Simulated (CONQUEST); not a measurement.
**Energy of Cu$_{2}$S along an even scaling of the cell**

System: Cu$_{2}$S (Fm-3m, 6 atoms in the cell).
Method: Kohn-Sham DFT of a periodic cell, PBE, PseudoDojo NC PBE, no spin polarisation (CONQUEST 1.3).

The 7 runs differ only in the geometry, by an even scaling of the cell at fixed fractional positions. The structure derives from a Materials Project entry.

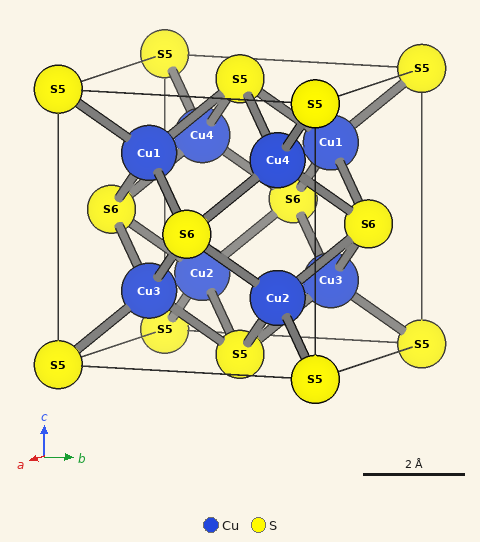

Figure 1. The structure of run 4 (ball-and-stick view of the cell 2 times as large as that of the calculation, set on its symmetry axes, seen slightly off an axis; atoms are numbered from 1 in the order of the input).

**Input of run 4**
```
IO.Title Cu2S
IO.Coordinates coords.dat
IO.FractionalAtomicCoords T
IO.Iprint 2
IO.Iprint_init 1
General.NumberOfSpecies 2
General.PseudopotentialType hamann
AtomMove.TypeOfRun static
AtomMove.FullStress T
Grid.PointsAlongX 48
Grid.PointsAlongY 48
Grid.PointsAlongZ 60
DM.SolutionMethod diagon
Diag.MPMesh T
Diag.GammaCentred T
Diag.MPMeshX 7
Diag.MPMeshY 7
Diag.MPMeshZ 5
Diag.kT 0.00183747
minE.SCTolerance 1e-6
SC.MaxIters 100
IO.AtomChargeOutput T
%block ChemicalSpeciesLabel
1 63.550 Cu
2 32.070 S
%endblock
```

Command:
```bash
Conquest
```

Lattice vectors (Å) and fractional positions of run 4:
```
   3.926533    0.000000    0.000000
   0.000000    3.926533    0.000000
   0.000000    0.000000    5.552956
Cu  0.000000  0.500000  0.750000
Cu  0.500000  0.000000  0.250000
Cu  0.000000  0.500000  0.250000
Cu  0.500000  0.000000  0.750000
S   0.000000  0.000000  0.000000
S   0.500000  0.500000  0.500000
```

Run 3 has the same physical settings and fractional positions; its lattice vectors (Å) are:
```
   3.900179    0.000000    0.000000
   0.000000    3.900179    0.000000
   0.000000    0.000000    5.515687
```

**Results, with one run withheld**

```csv
run,volume per atom (Å³),"free energy per atom, from the lowest run given (meV)",pressure (GPa)
1,13.413,41.45,11.49
2,13.698,24.11,7.94
3,13.984,?,?
4,14.269,4.42,3.55
5,14.554,0.41,1.23
6,14.840,0.00,−0.55
7,15.125,2.21,−1.83
```

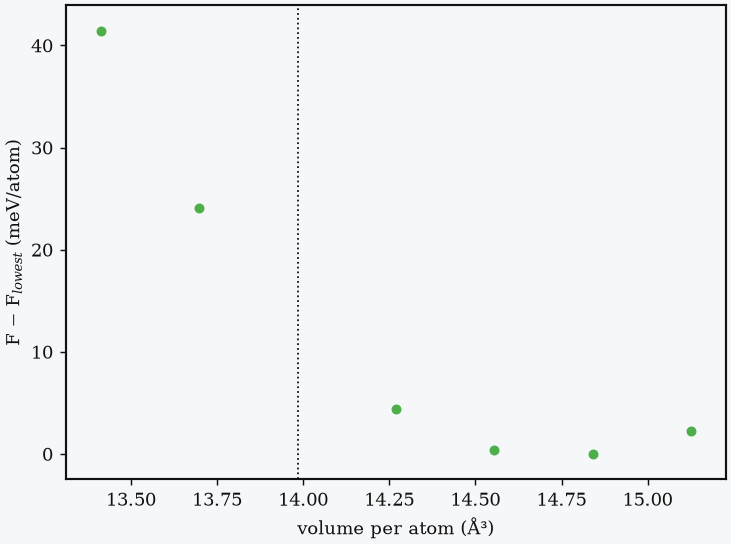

Figure 2. Free energy per atom of the runs given; the dotted line marks run 3.

Fit the runs given and predict run 3.

A cubic polynomial in V^(−2/3) (the Birch–Murnaghan form), fitted to the 6 runs given, misses them by at most 0.10 meV per atom. With x = V^(−2/3) − 0.16978 Å⁻², it reads F = 3.8469 + 2350.2 x + 3.5227e+05 x² + 3.0421e+06 x³ (meV per atom). At run 3 it gives 11.99 meV per atom, and the run itself gives 12.44. The slope of the fit gives a pressure −dF/dV of 5.49 GPa there, and the run prints 5.39 GPa. The two needn't agree exactly: the fit is approximate, and the printed stress is taken on a finite basis. The fit has its minimum at 14.747 Å³ per atom, where V d²F/dV² gives 85.6 GPa: the bulk modulus at this level, since symmetry fixes the shape and the positions.

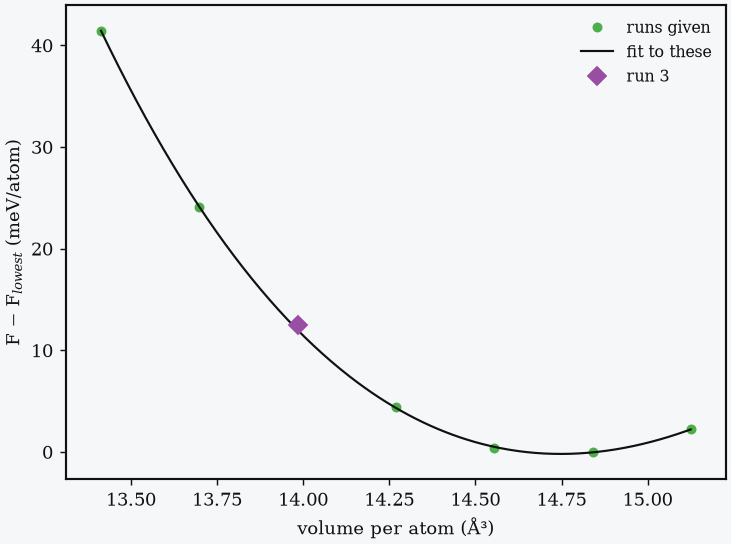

Figure 3. The fit and the withheld run.

**Some lines of the output (run 3)**
```
[...]
          DFT Total Energy                 :      -780.461896356376656 Ha
          Free Energy (E-TS)               :      -780.465208394962474 Ha
          DFT Total Energy                 :      -780.465045301643613 Ha
          Free Energy (E-TS)               :      -780.465205139809882 Ha
          DFT Total Energy                 :      -780.465025629411912 Ha
          Free Energy (E-TS)               :      -780.465162514858775 Ha
          DFT Total Energy                 :      -780.465116376363994 Ha
          Free Energy (E-TS)               :      -780.465162666973924 Ha
          DFT Total Energy                 :      -780.465117209121217 Ha
          Free Energy (E-TS)               :      -780.465161874692967 Ha
          DFT Total Energy                 :      -780.465118168095273 Ha
      | Free Energy as E-TS      =      -780.465161874692967 Ha
      |* DFT total energy        =      -780.465118168095273 Ha
    force: Average pressure:      5.38809814 GPa
```

Notes: With a small basis of atomic orbitals these values can differ much from converged plane-wave results.

Time and hardware: 7 timed runs behind this (PBE equation of state) took 2.9 to 3.3 min of wall time each (median 3.1 min), on one thread of Intel Xeon Platinum 8259CL (Skylake/Cascade Lake). The hosts were shared, so the times are rough.
